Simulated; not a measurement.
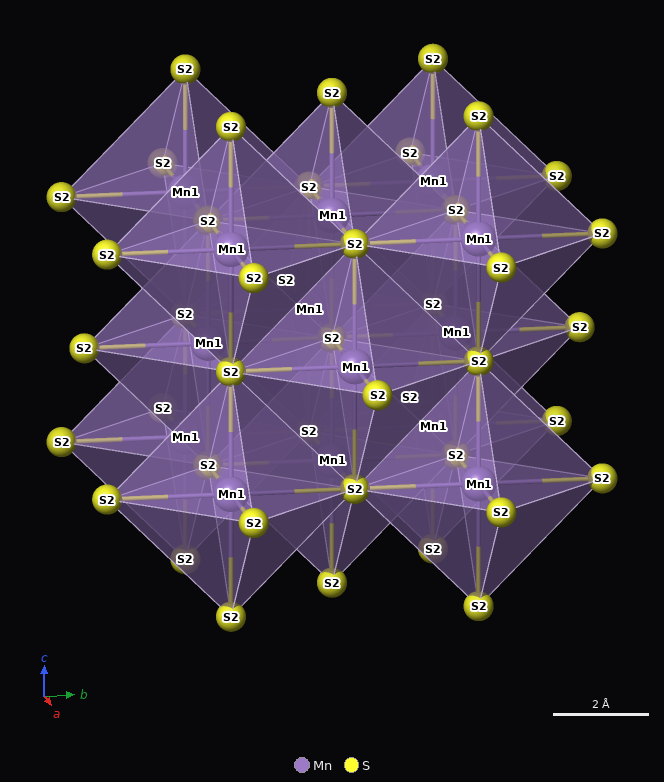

Figure 1. The structure as given in the input (polyhedral view of the cell 4 times as large as that of the calculation, set on its symmetry axes, seen slightly off an axis; polyhedra are completed across the faces of the cell; atoms are numbered from 1 in the order of the input).

## MnS: one change and its effect

System: MnS (Fm-3m, 2 atoms in the cell).
Method of run A: Kohn-Sham DFT of a periodic cell, RPBE, built-in PAW, spin-polarised.

The structure derives from an entry of the Crystallography Open Database. Text and figures count atoms from 1; the logs count them from 0 in places.

### The input, run A
```yaml
crystal:
  lattice:
    - [0.0, 2.655581596, 2.655581596]
    - [2.655581596, 0.0, 2.655581596]
    - [2.655581596, 2.655581596, 0.0]
  atoms:
    - { symbol: Mn, position: [0.0, 0.0, 0.0], spin: 4.0 }
    - { symbol: S, position: [0.5, 0.5, 0.5] }
hamiltonian:
  xc: rpbe
  pseudopotentials: { kind: paw }
magnetization:
  spin_polarized: true
kpoints:
  mp_grid: { grid: [9, 9, 9] }
scf:
  occupations: { method: fermi_dirac, width: 0.05 }
output:
  forces: true
  stress: true
  eigenvalues: true
```

Launched with:
```bash
dft run input.yaml --threads 2 --pin off --max-ram 5120MiB --backend cpu --events-out ev --progress --plain --runs-dir out
```

Hardware: 2 threads of Arm Neoverse V1, 24 GiB of memory available, shared host.

### Output, shortened to warnings, some set-up lines, iterations and results (run A)
```
Basis set: ecut = 420 eV, 725 PW (Γ), exchange–correlation on 54×54×54 points (8 copies of the dense FFT grid, shifted against one another)
Symmetry: 48 space group operations
k-points: 35 of 729
Initial density: superposition of atomic densities (chi_scale 0.1, normalization cell, long waves kept (reshape's long-wave potential 0.00 eV rms))
[...]
SCF iter   1: F=—  HF=-4810.113513 eV  |F-HF|=—  |Δ(HF+E_count)|=         —  Δρ=9.09e-2 (↑9.09e-2 ↓1.90e-2)  dr2=2.06e0  dr2_m=8.97e-1  M=4.741 μB ∫|m|=4.741 μB  β_m=0.30  …
SCF iter   2: F=—  HF=-4810.057235 eV  |F-HF|=—  |Δ(HF+E_count)|=   5.63e-2  Δρ=5.19e-2 (↑5.19e-2 ↓1.88e-2)  dr2=5.36e-1  dr2_m=3.87e-1  M=4.801 μB ∫|m|=4.801 μB  β_m=0.48  …
SCF iter   3: F=—  HF=-4810.106336 eV  |F-HF|=—  |Δ(HF+E_count)|=   4.91e-2  Δρ=1.21e-2 (↑1.21e-2 ↓6.93e-3)  dr2=5.11e-2  dr2_m=2.25e-2  M=4.844 μB ∫|m|=4.844 μB  β_m=0.59  …
SCF iter   4: F=—  HF=-4810.110787 eV  |F-HF|=—  |Δ(HF+E_count)|=         —  Δρ=2.79e-3 (↑2.79e-3 ↓2.12e-3)  dr2=6.31e-3  dr2_m=2.52e-4  M=4.862 μB ∫|m|=4.862 μB  β_m=0.59  …
SCF iter   5: F=—  HF=-4810.113541 eV  |F-HF|=—  |Δ(HF+E_count)|=   2.75e-3  Δρ=1.43e-3 (↑1.43e-3 ↓1.39e-3)  dr2=2.91e-3  dr2_m=2.10e-5  M=4.866 μB ∫|m|=4.866 μB  β_m=0.79  …
SCF iter   6: F=—  HF=-4810.115654 eV  |F-HF|=—  |Δ(HF+E_count)|=   2.11e-3  Δρ=4.71e-4 (↑4.71e-4 ↓4.49e-4)  dr2=3.18e-4  dr2_m=4.14e-6  M=4.869 μB ∫|m|=4.869 μB  β_m=0.82  …
SCF iter   7: F=—  HF=-4810.115810 eV  |F-HF|=—  |Δ(HF+E_count)|=   1.56e-4  Δρ=4.67e-4 (↑4.67e-4 ↓2.43e-4)  dr2=9.67e-5  dr2_m=5.96e-6  M=4.870 μB ∫|m|=4.870 μB  β_m=0.79  …
SCF iter   8: F=—  HF=-4810.115854 eV  |F-HF|=—  |Δ(HF+E_count)|=   4.37e-5  Δρ=1.49e-4 (↑8.79e-5 ↓1.49e-4)  dr2=2.04e-5  dr2_m=5.79e-7  M=4.869 μB ∫|m|=4.869 μB  β_m=0.89  …
SCF iter   9: F=—  HF=-4810.115874 eV  |F-HF|=—  |Δ(HF+E_count)|=   1.99e-5  Δρ=2.47e-5 (↑2.14e-5 ↓2.47e-5)  dr2=8.53e-7  dr2_m=1.10e-8  M=4.869 μB ∫|m|=4.869 μB  β_m=0.95  …
SCF iter  10: F=—  HF=-4810.115875 eV  |F-HF|=—  |Δ(HF+E_count)|=   1.29e-6  Δρ=9.50e-6 (↑5.83e-6 ↓9.50e-6)  dr2=3.39e-8  dr2_m=1.24e-8  M=4.869 μB ∫|m|=4.869 μB  β_m=0.97  …
SCF iter  11: F=-4810.115875 eV  HF=-4810.115875 eV  |F-HF|=7.18e-10  |Δ(HF+E_count)|=   9.13e-8  Δρ=2.76e-6 (↑1.29e-6 ↓2.76e-6)  dr2=5.04e-9  dr2_m=6.69e-10  M=4.869 μB …
SCF 1 converged in 11 iterations: F = -4810.115875 eV  dr2 = 5.04e-9
SCF converged after 11 iterations
Magnetization: 4.8689 μB (12.9344 up, 8.0656 down)
Absolute magnetization: 4.8689 μB (∫|ρ↑−ρ↓|, with the PAW one-centre terms)
Spin contamination: 0.0223 ħ² per cell (⟨S²⟩ above its minimum at these occupations)
Per-site moments (μB) at R_I (Å): [(4.363464881514253, 1.0954274083500002), (0.15611364819678963, 1.0954274083500002)]
Free energy (F): -4810.115875 eV
Harris-Foulkes:  -4810.115875 eV  (|F-HF|=7.18e-10)
Internal energy: -4810.111178 eV  (E = F + TS)
E sigma→0 (E₀):  -4810.113527 eV
Entropy (-TS):   -0.004697 eV (-2.348 meV/atom)
Fermi energy:    9.636869 eV
--- Per-component energies (eV) ---
  E_band       = -312.251333
  E_kinetic    = 404.065467
  E_local      = -2511.503070  (includes V_loc(G=0)·N_el)
  E_nonlocal   = 280.574678
  E_hartree    = 1028.814627
  E_xc         = -207.674143
  E_vxc        = -228.037077  (∫ρ·V_xc dr)
  E_paw        = -1916.218946  (= ΣΔE_a)
  E_vpaw       = -314.982970  (= ΣTr[D̂ρ^β])
  E_aug_tail   = -0.000008  (compensation charges beyond the density's cutoff)
  E_ewald      = -1888.083528
  E_core_change = -0.086256  (= ΣΔE_core)
  E_smearing   = -0.004697  (= −TS)
  E_closure    = 0.000000  (closes the sum)
  Σ components = -4810.115875   (vs F -4810.115875, Δ=0.00e0)
--- Forces (eV/Å), atoms counted from 1 ---
  atom   1  Mn    -0.00000000    -0.00000000    -0.00000000
  atom   2  S      0.00000000    -0.00000000     0.00000000
  max |Σ_I F_I| component: 3.02e-30 eV/Å
--- Stress (GPa, compression-positive) ---
       -2.504733      -0.000000      -0.000000
       -0.000000      -2.504733       0.000000
        0.000000      -0.000000      -2.504733
  P = ⅓ Tr σ = -2.5047 GPa (-25.047 kbar)
```

The input of run B differs as follows (lines with − go, lines with + come):
```diff
-  xc: rpbe
+  xc: { exchange: pbe, correlation: none }
```

Predict how the results change.

The total energies belong to different methods, so their difference says nothing on which is more stable or more accurate. The net moment of the cell goes from 4.87 to 4.95 μB. The pressure goes from −2.50 to 8.35 GPa. The functional changes from RPBE to one typed by its parts (see the changed lines). The number of SCF iterations is the same.

### Output, shortened to warnings, some set-up lines, iterations and results (run B)
```
Basis set: ecut = 420 eV, 725 PW (Γ), exchange–correlation on 54×54×54 points (8 copies of the dense FFT grid, shifted against one another)
Symmetry: 48 space group operations
k-points: 35 of 729
Initial density: superposition of atomic densities (chi_scale 0.1, normalization cell, long waves kept (reshape's long-wave potential 0.00 eV rms))
[...]
SCF iter   1: F=—  HF=-4754.476553 eV  |F-HF|=—  |Δ(HF+E_count)|=         —  Δρ=8.97e-2 (↑8.97e-2 ↓2.57e-2)  dr2=1.51e0  dr2_m=1.06e0  M=4.869 μB ∫|m|=4.869 μB  β_m=0.30  …
SCF iter   2: F=—  HF=-4754.426424 eV  |F-HF|=—  |Δ(HF+E_count)|=   5.01e-2  Δρ=3.92e-2 (↑3.92e-2 ↓3.18e-2)  dr2=1.18e-1  dr2_m=4.09e-1  M=4.932 μB ∫|m|=4.932 μB  β_m=0.39  …
SCF iter   3: F=—  HF=-4754.502115 eV  |F-HF|=—  |Δ(HF+E_count)|=   7.57e-2  Δρ=1.73e-2 (↑1.73e-2 ↓1.69e-2)  dr2=3.75e-2  dr2_m=9.22e-2  M=4.945 μB ∫|m|=4.945 μB  β_m=0.58  …
SCF iter   4: F=—  HF=-4754.550086 eV  |F-HF|=—  |Δ(HF+E_count)|=         —  Δρ=1.78e-3 (↑1.59e-3 ↓1.78e-3)  dr2=5.13e-3  dr2_m=6.83e-5  M=4.958 μB ∫|m|=4.958 μB  β_m=0.58  …
SCF iter   5: F=—  HF=-4754.551325 eV  |F-HF|=—  |Δ(HF+E_count)|=   1.24e-3  Δρ=1.06e-3 (↑1.05e-3 ↓1.06e-3)  dr2=1.31e-3  dr2_m=3.13e-5  M=4.957 μB ∫|m|=4.957 μB  β_m=0.79  …
SCF iter   6: F=—  HF=-4754.553887 eV  |F-HF|=—  |Δ(HF+E_count)|=   2.56e-3  Δρ=5.68e-4 (↑5.68e-4 ↓5.45e-4)  dr2=9.60e-5  dr2_m=7.70e-5  M=4.952 μB ∫|m|=4.952 μB  β_m=0.82  …
SCF iter   7: F=—  HF=-4754.554064 eV  |F-HF|=—  |Δ(HF+E_count)|=   1.77e-4  Δρ=3.72e-4 (↑2.00e-4 ↓3.72e-4)  dr2=1.19e-4  dr2_m=3.63e-6  M=4.952 μB ∫|m|=4.952 μB  β_m=0.91  …
SCF iter   8: F=—  HF=-4754.554117 eV  |F-HF|=—  |Δ(HF+E_count)|=   5.32e-5  Δρ=1.22e-4 (↑1.22e-4 ↓7.30e-5)  dr2=8.00e-6  dr2_m=2.83e-7  M=4.952 μB ∫|m|=4.952 μB  β_m=0.95  …
SCF iter   9: F=—  HF=-4754.554116 eV  |F-HF|=—  |Δ(HF+E_count)|=   5.33e-7  Δρ=1.87e-5 (↑1.66e-5 ↓1.87e-5)  dr2=5.54e-7  dr2_m=6.55e-9  M=4.952 μB ∫|m|=4.952 μB  β_m=0.98  …
SCF iter  10: F=—  HF=-4754.554117 eV  |F-HF|=—  |Δ(HF+E_count)|=   9.39e-7  Δρ=8.50e-6 (↑6.26e-6 ↓8.50e-6)  dr2=7.82e-8  dr2_m=1.17e-9  M=4.952 μB ∫|m|=4.952 μB  β_m=0.99  …
SCF iter  11: F=-4754.554117 eV  HF=-4754.554117 eV  |F-HF|=2.82e-9  |Δ(HF+E_count)|=   4.35e-8  Δρ=2.33e-6 (↑2.33e-6 ↓2.06e-6)  dr2=4.35e-9  dr2_m=1.04e-9  M=4.952 μB …
SCF 1 converged in 11 iterations: F = -4754.554117 eV  dr2 = 4.35e-9
SCF converged after 11 iterations
Magnetization: 4.9519 μB (12.9760 up, 8.0240 down)
Absolute magnetization: 4.9519 μB (∫|ρ↑−ρ↓|, with the PAW one-centre terms)
Spin contamination: 0.0182 ħ² per cell (⟨S²⟩ above its minimum at these occupations)
Per-site moments (μB) at R_I (Å): [(4.430093605704197, 1.0954274083500002), (0.14942480314691123, 1.0954274083500002)]
Free energy (F): -4754.554117 eV
Harris-Foulkes:  -4754.554117 eV  (|F-HF|=2.82e-9)
Internal energy: -4754.550208 eV  (E = F + TS)
E sigma→0 (E₀):  -4754.552163 eV
Entropy (-TS):   -0.003910 eV (-1.955 meV/atom)
Fermi energy:    11.037895 eV
--- Per-component energies (eV) ---
  E_band       = -282.506252
  E_kinetic    = 405.918827
  E_local      = -2507.794903  (includes V_loc(G=0)·N_el)
  E_nonlocal   = 276.617117
  E_hartree    = 1027.171097
  E_xc         = -190.862957
  E_vxc        = -209.032111  (∫ρ·V_xc dr)
  E_paw        = -1877.559382  (= ΣΔE_a)
  E_vpaw       = -302.556684  (= ΣTr[D̂ρ^β])
  E_aug_tail   = -0.000008  (compensation charges beyond the density's cutoff)
  E_ewald      = -1888.083528
  E_core_change = 0.043529  (= ΣΔE_core)
  E_smearing   = -0.003910  (= −TS)
  E_closure    = -0.000000  (closes the sum)
  Σ components = -4754.554117   (vs F -4754.554117, Δ=0.00e0)
--- Forces (eV/Å), atoms counted from 1 ---
  atom   1  Mn    -0.00000000     0.00000000     0.00000000
  atom   2  S      0.00000000    -0.00000000    -0.00000000
  max |Σ_I F_I| component: 4.14e-30 eV/Å
--- Stress (GPa, compression-positive) ---
        8.351435       0.000000       0.000000
       -0.000000       8.351435      -0.000000
        0.000000      -0.000000       8.351435
  P = ⅓ Tr σ = 8.3514 GPa (83.514 kbar)
```

### The two runs side by side

| quantity | run A | run B |
| --- | --- | --- |
| outcome | converged | converged |
| free energy per atom (eV) | −2405.0579 | −2377.2771 |
| energy per atom, smearing taken to zero (eV) | −2405.0568 | −2377.2761 |
| gap on the mesh (eV) | 0.00 | 0.00 |
| net moment of the cell (μB) | 4.87 | 4.95 |
| absolute moment of the cell (μB) | 4.87 | 4.95 |
| pressure (GPa) | −2.50 | 8.35 |
| largest force (eV/Å) | 0.000 | 0.000 |
| SCF iterations | 11 | 11 |
| irreducible k-points | 35 | 35 |
| plane waves at Γ | 725 | 725 |
| wall time (shared host) | 2.3 s | 2.2 s |

For both runs: Points of doubt noted for this run: forces on files of another functional. For run B: The cell is under a pressure of 8.4 GPa at this level, so it is not at its volume of zero pressure.
